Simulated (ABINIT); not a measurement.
System: SrBi₂O₆, space group P-31m, 9 atoms in the cell.

```cif
data_structure
_symmetry_space_group_name_H-M 'P 1'
_symmetry_Int_Tables_number 1
_cell_length_a 5.5406
_cell_length_b 5.5406
_cell_length_c 5.3400
_cell_angle_alpha 90.000
_cell_angle_beta 90.000
_cell_angle_gamma 120.000
_cell_volume 141.97
loop_
_atom_site_label
_atom_site_type_symbol
_atom_site_fract_x
_atom_site_fract_y
_atom_site_fract_z
_atom_site_occupancy
Bi1 Bi 0.66667 0.33333 0.50000 1
Bi2 Bi 0.33333 0.66667 0.50000 1
Sr1 Sr 0.00000 0.00000 0.00000 1
O1 O 0.62780 0.62780 0.72360 1
O2 O 0.37220 0.00000 0.72360 1
O3 O 0.00000 0.37220 0.72360 1
O4 O 0.37220 0.37220 0.27640 1
O5 O 0.00000 0.62780 0.27640 1
O6 O 0.62780 0.00000 0.27640 1
```

Method: PBE, JTH PAW PBE v2.0, no spin polarisation, no spin-orbit coupling, 6×6×5 k mesh, 626 eV cutoff, Fermi-Dirac smearing of 0.05 eV (ABINIT 10.8.3 (patched build)).

What does the calculation give for the electronic structure? The path is Γ–M–K–Γ–A–L–H–A.

A semiconductor. The gap along this path is 1.50 eV and indirect, from the valence-band top between Γ and M to the conduction-band bottom at Γ; the smallest direct gap is 1.65 eV, at Γ. Points of the k mesh off the path narrow it to 1.42 eV. At K the top valence band lies only 0.04 eV lower. The top valence band spans 0.2 eV and the lowest conduction band 1.6 eV; the flat valence band points to heavy, poorly mobile holes. The direct gaps are 2.88 eV at L, 3.13 eV at H and 3.02 eV at M. Within the window shown, the tallest peak of the filled states lies 0.5 eV under the valence-band top, at about 16 states per eV and cell.

Spin-orbit coupling is left out, which matters for Bi. The cell is at 5 GPa in this functional.

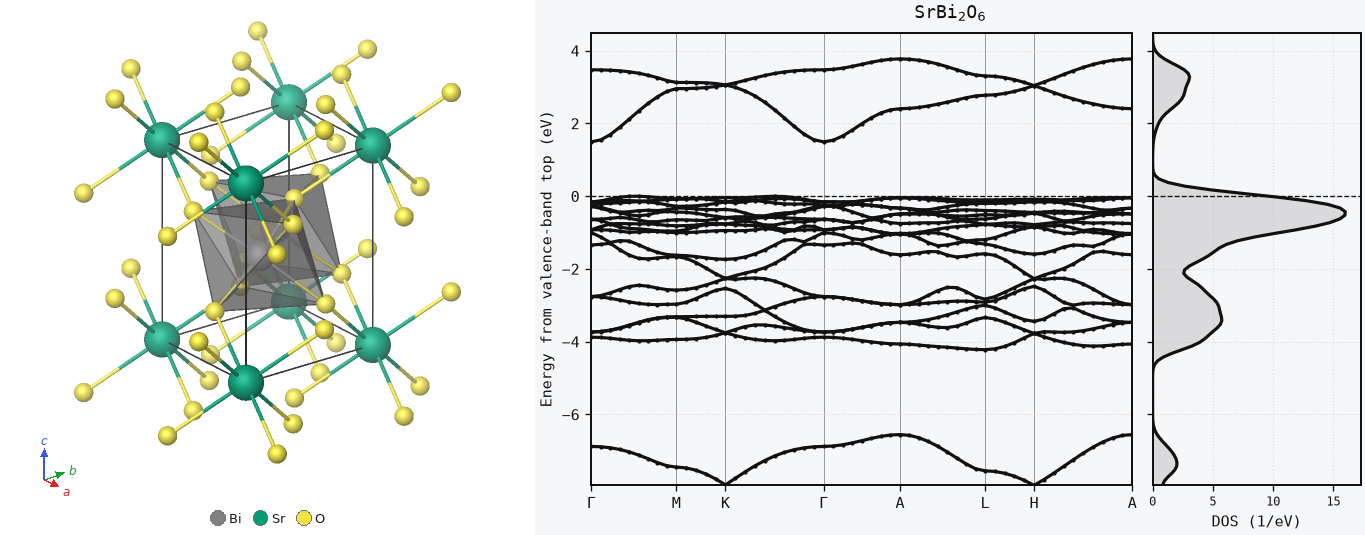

Band structure and density of states, beside the structure. Energies are counted from the top of the valence band. The path runs straight from each named point to the next. The DOS curve is built from the levels of the k mesh with Gaussians 0.55 eV wide, which also blur the band edges; ripples of that width can come from the mesh.

Cost: a run of the PBE band structure behind this (9 atoms in its input) needed 11 min of wall time on one thread of AMD EPYC 9R45 (Zen 5). Command: `abinit run.abi > log 2>&1`. The host was shared with other jobs, which can slow a run.
